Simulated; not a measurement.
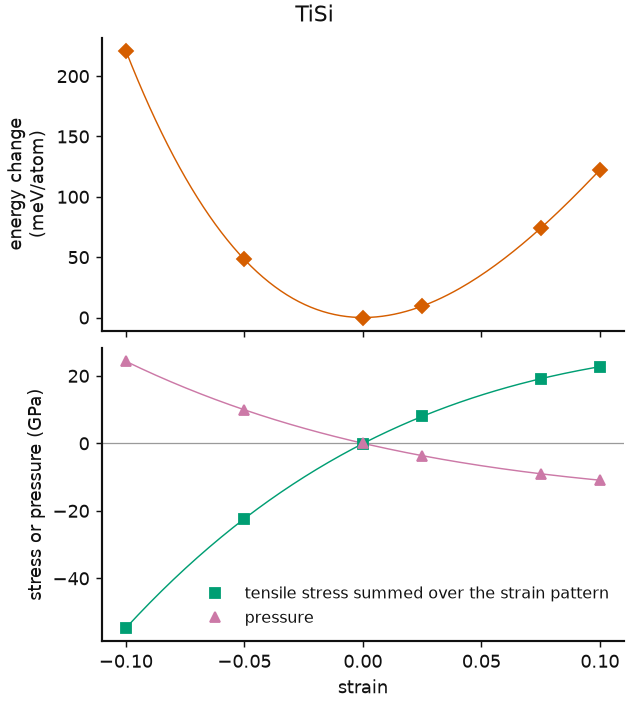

The plot gives the computed energy change, tensile stress summed over the strain pattern and pressure against strain for TiSi, space group Pnma (No. 62).

Structure:
```
CELL_PARAMETERS angstrom
6.50165 0.00000 0.00000
0.00000 3.63548 0.00000
0.00000 0.00000 4.98819
ATOMIC_POSITIONS crystal
Ti 0.67599 0.25000 0.37139
Ti 0.32401 0.75000 0.62861
Ti 0.82401 0.75000 0.87139
Ti 0.17599 0.25000 0.12861
Si 0.54389 0.25000 0.85535
Si 0.45611 0.75000 0.14465
Si 0.95611 0.75000 0.35535
Si 0.04389 0.25000 0.64465
```

Method: homogeneous strain of a crystal along one Voigt pattern with engineering shear, fractional coordinates fixed, by plane-wave density functional theory with PAW datasets, free energies less that of the undisturbed cell, pressure positive in compression; scalar-relativistic. Level: r2SCAN, no spin polarisation.

wave cutoff 500 eV; k mesh 6×12×8; occupations Gaussian; smearing width 0.15 eV; k shift (0, 0, 0) (mesh steps); start relaxed; strain pattern (0, 0, 1, 0, 0, 0) (xx yy zz yz xz xy with engineering shear).

Question: Does the undistorted structure sit at the bottom of the curve?

Answer: Yes: the energy rises on both sides of the starting structure, which is therefore a minimum along this path.

Question: How does the tensile stress summed over the strain pattern vary with strain?

Answer: It rises from −54.7 GPa at strain −0.100 to 22.7 GPa at 0.100, and changes sign near 0.000.

Question: What does the pressure do across the range?

Answer: It falls from 24.3 GPa at strain −0.100 to −10.9 GPa at 0.100, and changes sign near 0.000.

Cost: 6 of the runs behind this (r2SCAN single point; inputs of 8 atoms) needed 43 to 65 s of wall time each (median 47 s), on 2 threads of Arm Neoverse V1 or Intel Xeon Platinum 8488C (Sapphire Rapids). Launch command: `dft run input.yaml --threads 2 --pin off --max-ram 5120MiB --backend cpu --events-out ev --progress --plain --runs-dir out`. The hosts were shared, so the times are rough. The program was a development build.
